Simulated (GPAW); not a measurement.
# TiPt3 (Pm-3m) in GPAW: settings compared, part 2 of 2

GPAW 26.7.0.

## (4) Relaxation of cell and atoms, PBEsol+D3(BJ)

The input, run.py:

```python
from ase import Atoms
from ase.calculators.mixing import SumCalculator
from ase.filters import FrechetCellFilter
from ase.io import write
from ase.optimize import BFGS
from dftd3.ase import DFTD3
from gpaw import GPAW, PW, setup_paths

setup_paths.insert(0, '.')

atoms = Atoms(['Pt', 'Pt', 'Pt', 'Ti'],
              cell=[[3.897, 0.0, 0.0],
                    [0.0, 3.897, 0.0],
                    [0.0, 0.0, 3.897]],
              scaled_positions=[[0.5, 0.5, 0.0],
                                [0.5, 0.0, 0.5],
                                [0.0, 0.5, 0.5],
                                [0.0, 0.0, 0.0]],
              pbc=True)

calc = GPAW(mode=PW(600),
            xc='PBEsol',
            kpts={'size': (7, 7, 7), 'gamma': True},
            occupations={'name': 'fermi-dirac', 'width': 0.05},
            nbands=52,
            convergence={'density': 1e-05, 'forces': 0.0001},
            maxiter=150,
            txt='gpaw.txt')
atoms.calc = SumCalculator([calc, DFTD3(method='pbesol', damping='d3bj')])
opt = BFGS(FrechetCellFilter(atoms), trajectory='relax.traj', logfile='-')
done = opt.run(fmax=0.02, steps=60)
calc.write('gs.gpw')
write('result.traj', atoms)
print('Converged:', done)
print('Cell:', atoms.cell.cellpar().round(4))
print('Volume:', round(atoms.get_volume(), 4))
print(atoms.get_scaled_positions().round(5))
```

Launch:

```bash
gpaw-setup -f PBEsol Pt Ti
OMP_NUM_THREADS=1 python run.py
```

Run time: 2.7 min. Hardware: 1 thread of AMD EPYC 7R43 (Zen 3), shared host; peak memory 0.24 GiB.

The run converged. Its results:

- Free energy: -35.5570 eV
- Relaxed volume: 14.37 Å³/atom
- Relaxed cell: a = 3.860 Å, b = 3.860 Å, c = 3.860 Å, α = 90.00°, β = 90.00°, γ = 90.00°
- Space group after relaxing: Pm-3m (No. 221)
- Energy gained by relaxing: 9.7 meV/atom
- Ionic steps: 4
- Pressure after relaxing: 0.0 GPa
- Band gap on the k mesh: none (metal or under the smearing width)
- Dispersion energy per atom: -0.766 eV

Step by step:
| step | energy change (eV) | largest force (eV/Å) | pressure (GPa) | volume (Å³) |
| --- | --- | --- | --- | --- |
| 1 | 0.0000 | 0.0000 | -7.75 | 59.18 |
| 2 | -0.0183 | 0.0000 | -5.80 | 58.73 |
| 3 | -0.0387 | 0.0000 | 0.27 | 57.44 |
| 4 | -0.0387 | 0.0000 | -0.01 | 57.50 |

Final structure:
```
Pt Ti
1.0
     3.85972    0.00000    0.00000
     0.00000    3.85972    0.00000
     0.00000    0.00000    3.85972
Pt Ti
3 1
Direct
  0.50000 0.50000 0.00000
  0.50000 0.00000 0.50000
  0.00000 0.50000 0.50000
  0.00000 0.00000 0.00000
```

Levels at points of the mesh, in eV from the Fermi level:
| k point | band 28 | band 29 | band 30 | band 31 | band 32 | band 33 |
| --- | --- | --- | --- | --- | --- | --- |
| (0.00, 0.00, 0.00) | 0.02 | 0.02 | 1.45 | 1.45 | 1.55 | 1.55 |

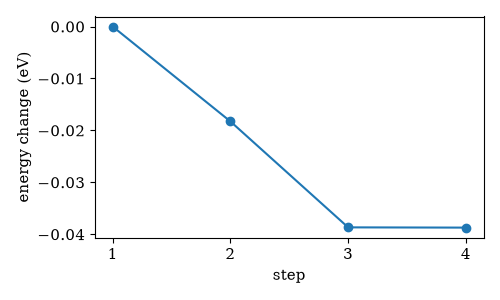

Energy along the run.

Caveat: later steps reuse the first step's grids. The run has no spin-orbit coupling, so splittings on Pt are missing.

## (5) Relaxation of cell and atoms, PBEsol+D3(BJ)+ATM

Changes to run.py since step 4:

```diff
@@ -28,3 +28,3 @@
             txt='gpaw.txt')
-atoms.calc = SumCalculator([calc, DFTD3(method='pbesol', damping='d3bj')])
+atoms.calc = SumCalculator([calc, DFTD3(damping='d3bj', params_tweaks=dict(method='pbesol', atm=True))])
 opt = BFGS(FrechetCellFilter(atoms), trajectory='relax.traj', logfile='-')
```

Launch:

```bash
gpaw-setup -f PBEsol Pt Ti
OMP_NUM_THREADS=1 python run.py
```

Wall time 2.4 min (1 thread of AMD EPYC 7R43 (Zen 3), shared host); peak memory 0.28 GiB.

The run converged. Its results:

| Item | Value |
| --- | --- |
| Free energy | -35.0984 eV |
| Relaxed volume | 14.50 Å³/atom |
| Relaxed cell | a = 3.871 Å, b = 3.871 Å, c = 3.871 Å, α = 90.00°, β = 90.00°, γ = 90.00° |
| Space group after relaxing | Pm-3m (No. 221) |
| Energy gained by relaxing | 4.3 meV/atom |
| Ionic steps | 3 |
| Pressure after relaxing | 0.1 GPa |
| Band gap on the k mesh | none (metal or under the smearing width) |
| Dispersion energy per atom | -0.646 eV |

Step by step:
```
step  energy change (eV)  largest force (eV/Å)  pressure (GPa)  volume (Å³)
   1              0.0000                0.0000           -5.30        59.18
   2             -0.0085                0.0000           -3.94        58.87
   3             -0.0171                0.0000            0.12        58.00
```

Final structure:
```cif
data_structure
_symmetry_space_group_name_H-M 'P 1'
_symmetry_Int_Tables_number 1
_cell_length_a 3.8710
_cell_length_b 3.8710
_cell_length_c 3.8710
_cell_angle_alpha 90.000
_cell_angle_beta 90.000
_cell_angle_gamma 90.000
_cell_volume 58.00
loop_
_atom_site_label
_atom_site_type_symbol
_atom_site_fract_x
_atom_site_fract_y
_atom_site_fract_z
_atom_site_occupancy
Pt1 Pt 0.50000 0.50000 0.00000 1
Pt2 Pt 0.50000 0.00000 0.50000 1
Pt3 Pt 0.00000 0.50000 0.50000 1
Ti1 Ti 0.00000 0.00000 0.00000 1
```

Levels at points of the mesh, in eV from the Fermi level:
```
           k point  band 26  band 27  band 28  band 29  band 30  band 31  band 32  band 33  band 34  band 35
(0.00, 0.00, 0.00)    -0.58     0.01     0.01     0.01     1.43     1.43     1.55     1.55     1.55     2.11
```

Caveat: later steps reuse the first step's grids. Zero-point motion and thermal expansion aren't in these numbers.

## (6) Relaxation of cell and atoms, PBEsol+D4

Changes to run.py since step 5:

```diff
@@ -5,3 +5,3 @@
 from ase.optimize import BFGS
-from dftd3.ase import DFTD3
+from dftd4.ase import DFTD4
 from gpaw import GPAW, PW, setup_paths
@@ -28,3 +28,3 @@
             txt='gpaw.txt')
-atoms.calc = SumCalculator([calc, DFTD3(damping='d3bj', params_tweaks=dict(method='pbesol', atm=True))])
+atoms.calc = SumCalculator([calc, DFTD4(method='pbesol')])
 opt = BFGS(FrechetCellFilter(atoms), trajectory='relax.traj', logfile='-')
```

Potentials or basis: PAW data sets generated in the run's folder for this functional, pw.

Launch:

```bash
gpaw-setup -f PBEsol Pt Ti
OMP_NUM_THREADS=1 python run.py
```

It took 2.3 min on 1 thread of AMD EPYC 7R43 (Zen 3), shared host; peak memory 0.28 GiB.

It converged, with:

| Item | Value |
| --- | --- |
| Free energy | -34.0273 eV |
| Relaxed volume | 14.61 Å³/atom |
| Relaxed cell | a = 3.881 Å, b = 3.881 Å, c = 3.881 Å, α = 90.00°, β = 90.00°, γ = 90.00° |
| Space group after relaxing | Pm-3m (No. 221) |
| Energy gained by relaxing | 1.5 meV/atom |
| Ionic steps | 3 |
| Pressure after relaxing | 0.1 GPa |
| Band gap on the k mesh | none (metal or under the smearing width) |
| Dispersion energy per atom | -0.374 eV |

The path:
```csv
step,energy change (eV),largest force (eV/Å),pressure (GPa),volume (Å³)
1,0.0000,0.0000,-3.31,59.18
2,-0.0032,0.0000,-2.45,58.99
3,-0.0062,0.0000,0.05,58.44
```

Final structure:
```xyz
4
Lattice="3.8807 0.0000 0.0000 0.0000 3.8807 0.0000 0.0000 0.0000 3.8807" Properties=species:S:1:pos:R:3 pbc="T T T"
Pt    1.9403    1.9403    0.0000
Pt    1.9403    0.0000    1.9403
Pt    0.0000    1.9403    1.9403
Ti    0.0000    0.0000    0.0000
```

Levels at points of the mesh, in eV from the Fermi level:
```tsv
k point	band 26	band 27	band 28	band 29	band 30	band 31	band 32	band 33	band 34	band 35
(0.00, 0.00, 0.00)	-0.58	0.01	0.01	0.01	1.42	1.42	1.56	1.56	1.56	2.09
```

Caveat: later steps reuse the first step's grids. Zero-point motion and thermal expansion aren't in these numbers.

## (7) Summary

```csv
level,gap on the mesh (eV),pressure (GPa),V0 (Å³/atom)
PBEsol,none,0.0,14.82
PBEsol+D3,none,0.0,14.38
PBEsol+D3(BJ),none,0.0,14.37
PBEsol+D3(BJ)+ATM,none,0.1,14.50
PBEsol+D4,none,0.1,14.61
```

Alike in all rows: task relaxation of cell and atoms; potentials or basis PAW data sets generated in the run's folder for this functional, pw; no spin polarisation; cell relaxed; k mesh 7 × 7 × 7; cutoff (eV) 600; smearing fermi-dirac 0.05 eV.

Caveats: later steps reuse the first step's grids.

Total energies depend on the potentials used, so only differences within one code and one set of settings carry meaning.
